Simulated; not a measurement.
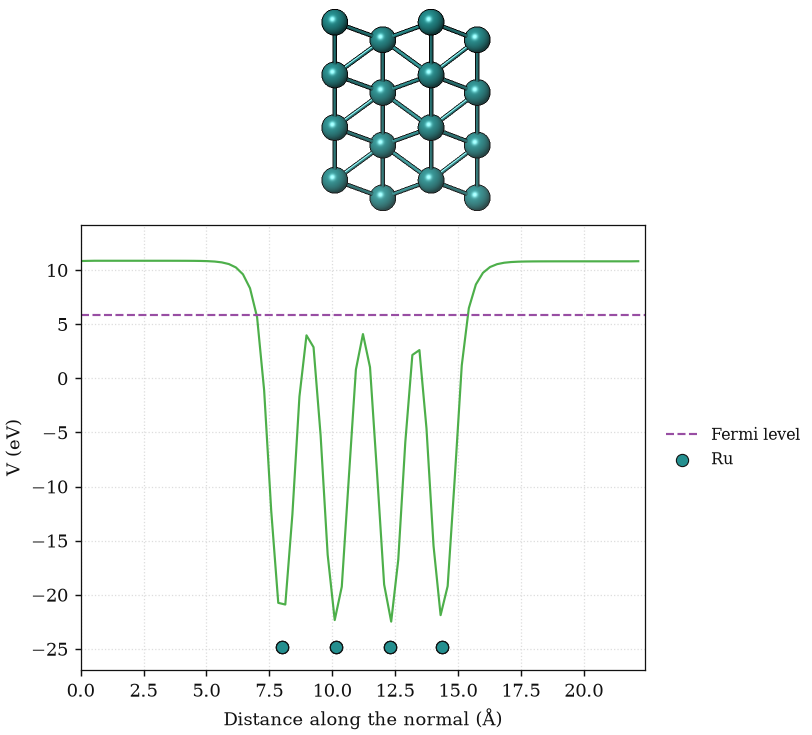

Plane-averaged electrostatic potential energy of an electron across the slab; circles at the bottom mark the heights of the atoms (positions after relaxation). The structure is drawn too.

System: a (001) slab cut from Ru (P6_3/mmc), 16 atoms in the cell. Starting structure of the relaxation:

```cif
data_structure
_symmetry_space_group_name_H-M 'P 1'
_symmetry_Int_Tables_number 1
_cell_length_a 5.4401
_cell_length_b 5.4401
_cell_length_c 22.4452
_cell_angle_alpha 90.000
_cell_angle_beta 90.000
_cell_angle_gamma 120.000
_cell_volume 575.25
loop_
_atom_site_label
_atom_site_type_symbol
_atom_site_fract_x
_atom_site_fract_y
_atom_site_fract_z
_atom_site_occupancy
Ru1 Ru 0.33333 0.16667 0.35642 1
Ru2 Ru 0.33333 0.66667 0.35642 1
Ru3 Ru 0.83333 0.16667 0.35642 1
Ru4 Ru 0.83333 0.66667 0.35642 1
Ru5 Ru 0.16667 0.33333 0.45214 1
Ru6 Ru 0.16667 0.83333 0.45214 1
Ru7 Ru 0.66667 0.33333 0.45214 1
Ru8 Ru 0.66667 0.83333 0.45214 1
Ru9 Ru 0.33333 0.16667 0.54786 1
Ru10 Ru 0.33333 0.66667 0.54786 1
Ru11 Ru 0.83333 0.16667 0.54786 1
Ru12 Ru 0.83333 0.66667 0.54786 1
Ru13 Ru 0.16667 0.33333 0.64358 1
Ru14 Ru 0.16667 0.83333 0.64358 1
Ru15 Ru 0.66667 0.33333 0.64358 1
Ru16 Ru 0.66667 0.83333 0.64358 1
```

Computed with an electronic-structure code: DFT PBE, scalar-relativistic, plane waves, PAW, no spin polarisation, 4×4×1 k mesh, 420 eV cutoff, Gaussian smearing of 0.1 eV.

### What is the work function?

The work function is 4.93 eV on the top face and 4.98 eV on the bottom face. The two vacuum levels nearly agree, so the slab has next to no dipole along its normal.

### How thick are slab and vacuum?

The outermost atoms are 6.4 Å apart, which leaves 16.1 Å of vacuum in a cell 22.4 Å high.

A run of the PBE relaxation behind this (16 atoms in its input) took 49 s on 4 threads of Arm Neoverse V1, with a peak memory of 1.5 GiB. Command: `dft run input.yaml --threads 4 --pin off --max-ram 12288MiB --backend cpu --events-out ev --progress --plain --runs-dir out`. The host was shared with other jobs. The program was a development build.
